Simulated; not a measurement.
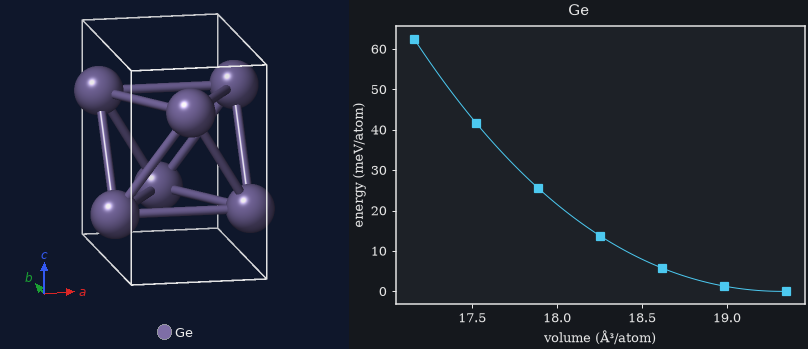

Plotted: energy against volume for Ge, space group Cmcm (No. 63). The conventional cell is drawn beside the plot.

The given structure:
```
Ge
1.0
     1.48805   -2.59469    0.00000
     1.48805    2.59469    0.00000
     0.00000    0.00000    4.72760
Ge
2
Direct
  0.33345 0.66655 0.25000
  0.66655 0.33345 0.75000
```

How it was computed, with an electronic-structure code: plane-wave DFT, no spin polarisation; energies at scaled volumes of the given cell, shape and fractions fixed, counted from the fit's minimum, third-order Birch-Murnaghan fit. Level: PBE.

k mesh 10×10×6; occupations Fermi–Dirac; smearing width 0.05 eV; potentials built-in PAW; wave cutoff 420 eV; density cutoff 1680 eV.

This calculation gives: equilibrium volume 19.33 Å³/atom and bulk modulus 67.0 GPa.

Now the level changes from PBE to PBEsol. How do these quantities change?

The equilibrium volume falls from 19.33 to 18.37 Å³/atom (−5.0 %) and the bulk modulus rises from 67.0 to 76.6 GPa (+14 %).

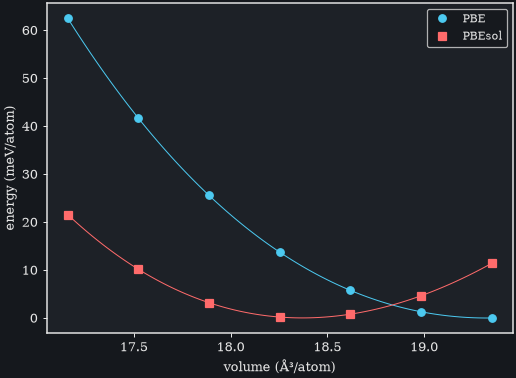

The two results together.

For PBE, limits of the calculation: the fit and the printed pressures may not fully agree, or the minimum may lie near the end of the range; the atomic fractions, and in a volume scan the shape, are frozen while scaling, which makes layered, chain and framework solids too stiff.

For PBEsol, limits of the calculation: the atomic fractions, and in a volume scan the shape, are frozen while scaling, which makes layered, chain and framework solids too stiff.

V0 and the bulk modulus come from third-order Birch–Murnaghan fits.

Wall time of the runs with 2 atoms in the input: PBE single point (7 runs), 1.8 to 3 s each; PBEsol single point (7 runs), 2.4 to 3.1 s each; PBE equation of state, 18 s; PBEsol equation of state, 20 s. They ran on 2 threads of Intel Xeon at 2.7 GHz. The times give a sense of scale, and aren't a controlled comparison. The hosts were shared with other jobs. The program was a development build.
